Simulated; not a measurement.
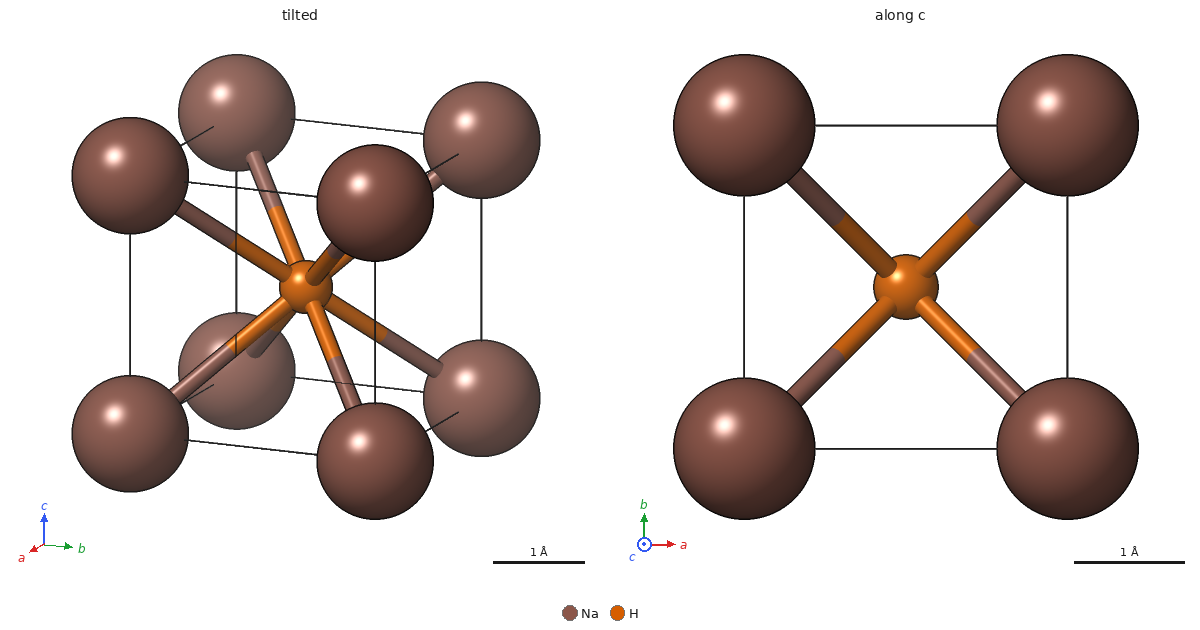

The figure gives a ball-and-stick picture of the atoms, viewed slightly off an axis and along the c axis. Lines trace the edges of the conventional unit cell.

NaH, caesium chloride (CsCl, B2) type, space group Pm-3m (No. 221), a = 2.955 Å, b = 2.955 Å, c = 2.955 Å, α = 90.00°, β = 90.00°, γ = 90.00°. Provenance: a structure listed in the Materials Project. Earlier steps of the study may have refined or changed the cell and positions. It was run through an electronic-structure code as a DFT input.

This one geometry was computed with an electronic-structure code (DFT, plane waves, PAW) at three levels of theory: r2SCAN, PBE and PBEsol.

> How does the band gap change with the level of theory?

PBEsol: a gap of 0.81 eV on the k-mesh; PBE: a gap of 1.03 eV on the k-mesh; r2SCAN: a gap of 1.59 eV on the k-mesh.

> Collect the results in a table.

| level | cutoff (eV) | k-mesh of the run's cell | gap (eV) | pressure (GPa) |
| --- | --- | --- | --- | --- |
| r2SCAN | 500 | 10×10×10 | 1.59 | -0.6 |
| PBE | 420 | 10×10×10 | 1.03 | 0.2 |
| PBEsol | 420 | 10×10×10 | 0.81 | -0.4 |

Gaps are taken on the k-mesh, the band path or extra points of each run.

Wall time of the runs with 2 atoms in the input: PBE single point, 1.3 s; PBEsol single point, 1.4 s; r2SCAN single point, 4.2 s. They ran on one thread (processor not recorded). The times give a sense of scale, and aren't a controlled comparison. The program was a development build.
